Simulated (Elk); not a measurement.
# Single-point calculation of MnCl2 (part 2 of 2)

MnCl2 (R-3m, 3 atoms in the cell); DFT, PBEsol, all-electron APW+lo, Dirac cores, scalar-relativistic bands, spin-polarised (Elk 11.2.3 (patched build)); R·Gmax 7.5, 9×9×9 k-mesh, collinear spins. The structure derives from an entry of the Crystallography Open Database. It belongs to a series of runs on one base structure; here: no U, Elk.

Geometry of the input (Å; fractional positions):
```
1.8430  1.0641  5.8233
-1.8430  1.0641  5.8233
0.0000  -2.1281  5.8233
Mn 0.0000  0.0000  0.0000
Cl 0.2500  0.2500  0.2500
Cl 0.7500  0.7500  0.7500
```

**INFO.OUT, continued**
```
Energies :
 Fermi                       :     0.11047157970463
 sum of occupied eigenvalues :     -1198.1310529233
 electron kinetic            :      2097.9126601235
 core electron kinetic       :      1940.6014735701
 Coulomb                     :     -4070.9996445080
 Coulomb potential           :     -3157.1682522908
 nuclear-nuclear             :     -286.89571671190
 electron-nuclear            :     -4417.5519160361
 Hartree                     :      633.44798824001
 Madelung                    :     -2492.4155183626
 xc potential                :     -138.49310208480
 xc effective B-field        :    -0.38252041828224
 external B-field            :      0.0000000000000
 exchange                    :     -103.38464883615
 correlation                 :     -2.8132152410806
 electron entropic           :    -0.31024178397357E-06
 total energy                :     -2079.2848487719
 (external B-field energy excluded from total)

Charges :
 core                        :    30.00000000
 valence                     :    29.00000000
 interstitial                :    4.731102035
 muffin-tins (core leakage)
  species : 1 (Mn)
   atom 1                    :    23.31423605     ( -0.7653080552E-06)
  species : 2 (Cl)
   atom 1                    :    15.47733095     (  0.2272862428E-04)
   atom 2                    :    15.47733095     (  0.2272862428E-04)
 total in muffin-tins        :    54.26889796
 total calculated charge     :    58.99927873
 total charge                :    59.00000000
 error                       :   0.7212689399E-03

Moments :
 interstitial                :   0.3213229388
 muffin-tins
  species : 1 (Mn)
   atom 1                    :    4.471712817
  species : 2 (Cl)
   atom 1                    :   0.1035163866
   atom 2                    :   0.1035163866
 total in muffin-tins        :    4.678745591
 total moment                :    5.000068529

RMS change in Kohn-Sham potential (target) :   0.1491806454E-06 (  0.1000000000E-05)
Absolute change in total energy (target)   :   0.8372955108E-05 (  0.1000000000E-04)

Convergence targets achieved

┌──────────────────┐
│ Loop number : 17 │
└──────────────────┘

Energies :
 Fermi                       :     0.11047160946202
 sum of occupied eigenvalues :     -1198.1310532620
 electron kinetic            :      2097.9126602422
 core electron kinetic       :      1940.6014739207
 Coulomb                     :     -4070.9996453064
 Coulomb potential           :     -3157.1682526844
 nuclear-nuclear             :     -286.89571671190
 electron-nuclear            :     -4417.5519171567
 Hartree                     :      633.44798856219
 Madelung                    :     -2492.4155189642
 xc potential                :     -138.49310220496
 xc effective B-field        :    -0.38252039544951
 external B-field            :      0.0000000000000
 exchange                    :     -103.38464884472
 correlation                 :     -2.8132152413326
 electron entropic           :    -0.31023375458789E-06
 total energy                :     -2079.2848494605
 (external B-field energy excluded from total)

Charges :
 core                        :    30.00000000
 valence                     :    29.00000000
 interstitial                :    4.731101977
 muffin-tins (core leakage)
  species : 1 (Mn)
   atom 1                    :    23.31423609     ( -0.7653076270E-06)
  species : 2 (Cl)
   atom 1                    :    15.47733096     (  0.2272862644E-04)
   atom 2                    :    15.47733096     (  0.2272862644E-04)
 total in muffin-tins        :    54.26889802
 total calculated charge     :    58.99927873
 total charge                :    59.00000000
 error                       :   0.7212695572E-03

Moments :
 interstitial                :   0.3213234830
 muffin-tins
  species : 1 (Mn)
   atom 1                    :    4.471712690
  species : 2 (Cl)
   atom 1                    :   0.1035161783
   atom 2                    :   0.1035161783
 total in muffin-tins        :    4.678745047
 total moment                :    5.000068530

┌──────────────────────────────┐
│ Self-consistent loop stopped │
└──────────────────────────────┘

Wrote STATE.OUT
```

**File SYMCRYS.OUT**
```
(translation vectors and rotation matrices are in lattice coordinates)

  12 : nsymcrys

Crystal symmetry :    1
 spatial translation :
   0.000000000       0.000000000       0.000000000
 spatial rotation :
   1   0   0
   0   1   0
   0   0   1
 global spin rotation :
   1   0   0
   0   1   0
   0   0   1

Crystal symmetry :    2
 spatial translation :
   0.000000000       0.000000000       0.000000000
 spatial rotation :
  -1   0   0
   0  -1   0
   0   0  -1
 global spin rotation :
   1   0   0
   0   1   0
   0   0   1

Crystal symmetry :    3
 spatial translation :
   0.000000000       0.000000000       0.000000000
 spatial rotation :
   0  -1   0
  -1   0   0
   0   0  -1
 global spin rotation :
   1   0   0
   0   1   0
   0   0   1

Crystal symmetry :    4
 spatial translation :
   0.000000000       0.000000000       0.000000000
 spatial rotation :
   0  -1   0
   0   0  -1
  -1   0   0
 global spin rotation :
   1   0   0
   0   1   0
   0   0   1

Crystal symmetry :    5
 spatial translation :
   0.000000000       0.000000000       0.000000000
 spatial rotation :
   0   0  -1
  -1   0   0
   0  -1   0
 global spin rotation :
   1   0   0
   0   1   0
   0   0   1

Crystal symmetry :    6
 spatial translation :
   0.000000000       0.000000000       0.000000000
 spatial rotation :
   0   0  -1
   0  -1   0
  -1   0   0
 global spin rotation :
   1   0   0
   0   1   0
   0   0   1

Crystal symmetry :    7
 spatial translation :
   0.000000000       0.000000000       0.000000000
 spatial rotation :
   0   0   1
   0   1   0
   1   0   0
 global spin rotation :
   1   0   0
   0   1   0
   0   0   1

Crystal symmetry :    8
 spatial translation :
   0.000000000       0.000000000       0.000000000
 spatial rotation :
   0   0   1
   1   0   0
   0   1   0
 global spin rotation :
   1   0   0
   0   1   0
   0   0   1

Crystal symmetry :    9
 spatial translation :
   0.000000000       0.000000000       0.000000000
 spatial rotation :
   0   1   0
   0   0   1
   1   0   0
 global spin rotation :
   1   0   0
   0   1   0
   0   0   1

Crystal symmetry :   10
 spatial translation :
   0.000000000       0.000000000       0.000000000
 spatial rotation :
   0   1   0
   1   0   0
   0   0   1
 global spin rotation :
   1   0   0
   0   1   0
   0   0   1

Crystal symmetry :   11
 spatial translation :
   0.000000000       0.000000000       0.000000000
 spatial rotation :
   1   0   0
   0   0   1
   0   1   0
 global spin rotation :
   1   0   0
   0   1   0
   0   0   1

Crystal symmetry :   12
 spatial translation :
   0.000000000       0.000000000       0.000000000
 spatial rotation :
  -1   0   0
   0   0  -1
   0  -1   0
 global spin rotation :
   1   0   0
   0   1   0
   0   0   1
```

**File EVALCORE.OUT**
```
Species :    1 (Mn), atom :    1
 n =  1, l =  0, k =  1 :   -235.6369999
 n =  2, l =  0, k =  1 :   -26.94238296
 n =  2, l =  1, k =  1 :   -23.03458907
 n =  2, l =  1, k =  2 :   -22.65178307

Species :    2 (Cl), atom :    1
 n =  1, l =  0, k =  1 :   -100.6028670
 n =  2, l =  0, k =  1 :   -8.936772594
 n =  2, l =  1, k =  1 :   -6.744763874
 n =  2, l =  1, k =  2 :   -6.682535474

Species :    2 (Cl), atom :    2
 n =  1, l =  0, k =  1 :   -100.6028670
 n =  2, l =  0, k =  1 :   -8.936772594
 n =  2, l =  1, k =  1 :   -6.744763874
 n =  2, l =  1, k =  2 :   -6.682535474
```

**File LINENGY.OUT**
```
Species : 1 (Mn), atom : 1
 APW functions :
  l = 0, energy derivative = 0 :   0.1500000000
  l = 1, energy derivative = 0 :   0.1500000000
  l = 2, energy derivative = 0 :   0.1500000000
  l = 3, energy derivative = 0 :   0.1500000000
  l = 4, energy derivative = 0 :   0.1500000000
  l = 5, energy derivative = 0 :   0.1500000000
  l = 6, energy derivative = 0 :   0.1500000000
  l = 7, energy derivative = 0 :   0.1500000000
  l = 8, energy derivative = 0 :   0.1500000000
  l = 9, energy derivative = 0 :   0.1500000000
 local-orbital functions :
  l.o. = 1, l = 0, energy derivative = 0 :   0.1500000000
  l.o. = 1, l = 0, energy derivative = 1 :   0.1500000000
  l.o. = 2, l = 1, energy derivative = 0 :   0.1500000000
  l.o. = 2, l = 1, energy derivative = 1 :   0.1500000000
  l.o. = 3, l = 2, energy derivative = 0 :   0.1500000000
  l.o. = 3, l = 2, energy derivative = 1 :   0.1500000000
  l.o. = 4, l = 0, energy derivative = 0 :   0.1500000000
  l.o. = 4, l = 0, energy derivative = 0 :   -2.797065299
  l.o. = 5, l = 1, energy derivative = 0 :   0.1500000000
  l.o. = 5, l = 1, energy derivative = 0 :   -1.654125229
  l.o. = 6, l = 2, energy derivative = 0 :   0.1500000000
  l.o. = 6, l = 2, energy derivative = 0 :   0.1177659567
  l.o. = 7, l = 2, energy derivative = 0 :   0.1500000000
  l.o. = 7, l = 2, energy derivative = 1 :   0.1500000000
  l.o. = 7, l = 2, energy derivative = 2 :   0.1500000000

Species : 2 (Cl), atom : 1
 APW functions :
  l = 0, energy derivative = 0 :   0.1500000000
  l = 1, energy derivative = 0 :   0.1500000000
  l = 2, energy derivative = 0 :   0.1500000000
  l = 3, energy derivative = 0 :   0.1500000000
  l = 4, energy derivative = 0 :   0.1500000000
  l = 5, energy derivative = 0 :   0.1500000000
  l = 6, energy derivative = 0 :   0.1500000000
  l = 7, energy derivative = 0 :   0.1500000000
  l = 8, energy derivative = 0 :   0.1500000000
  l = 9, energy derivative = 0 :   0.1500000000
 local-orbital functions :
  l.o. = 1, l = 0, energy derivative = 0 :   0.1500000000
  l.o. = 1, l = 0, energy derivative = 1 :   0.1500000000
  l.o. = 2, l = 1, energy derivative = 0 :   0.1500000000
  l.o. = 2, l = 1, energy derivative = 1 :   0.1500000000
  l.o. = 3, l = 0, energy derivative = 0 :   0.1500000000
  l.o. = 3, l = 0, energy derivative = 0 :  -0.3171338730
  l.o. = 4, l = 2, energy derivative = 0 :   0.3000000000
  l.o. = 4, l = 2, energy derivative = 1 :   0.3000000000
  l.o. = 5, l = 2, energy derivative = 0 :   0.3000000000
  l.o. = 5, l = 2, energy derivative = 1 :   0.3000000000
  l.o. = 5, l = 2, energy derivative = 2 :   0.3000000000

Species : 2 (Cl), atom : 2
 APW functions :
  l = 0, energy derivative = 0 :   0.1500000000
  l = 1, energy derivative = 0 :   0.1500000000
  l = 2, energy derivative = 0 :   0.1500000000
  l = 3, energy derivative = 0 :   0.1500000000
  l = 4, energy derivative = 0 :   0.1500000000
  l = 5, energy derivative = 0 :   0.1500000000
  l = 6, energy derivative = 0 :   0.1500000000
  l = 7, energy derivative = 0 :   0.1500000000
  l = 8, energy derivative = 0 :   0.1500000000
  l = 9, energy derivative = 0 :   0.1500000000
 local-orbital functions :
  l.o. = 1, l = 0, energy derivative = 0 :   0.1500000000
  l.o. = 1, l = 0, energy derivative = 1 :   0.1500000000
  l.o. = 2, l = 1, energy derivative = 0 :   0.1500000000
  l.o. = 2, l = 1, energy derivative = 1 :   0.1500000000
  l.o. = 3, l = 0, energy derivative = 0 :   0.1500000000
  l.o. = 3, l = 0, energy derivative = 0 :  -0.3171338730
  l.o. = 4, l = 2, energy derivative = 0 :   0.3000000000
  l.o. = 4, l = 2, energy derivative = 1 :   0.3000000000
  l.o. = 5, l = 2, energy derivative = 0 :   0.3000000000
  l.o. = 5, l = 2, energy derivative = 1 :   0.3000000000
  l.o. = 5, l = 2, energy derivative = 2 :   0.3000000000
```

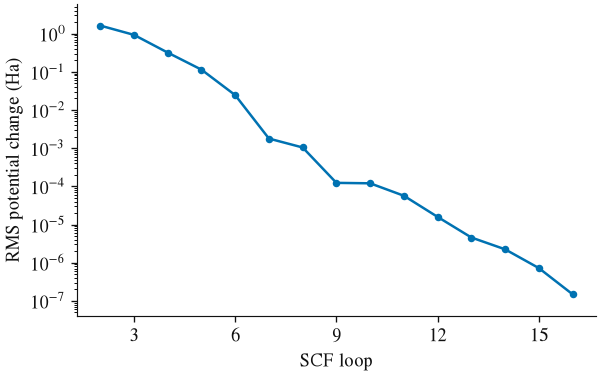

Fig. 1: Convergence of the self-consistent field: RMS potential change against the SCF loop. The residual falls at every step.

**Results in brief**

```csv
quantity,value
outcome,converged
space group (tolerance 0.01 Å),R-3m (166)
total energy,−2079.284849 hartree
Fermi energy,0.110472 hartree
hardware,"2 threads of Intel Xeon (Sapphire Rapids), 16 GiB of memory available, shared host"
wall time,3.6 min (CPU time 6.8 min)
peak memory,0.19 GiB
```

**Notes**

The electronic state found may not be the lowest one.
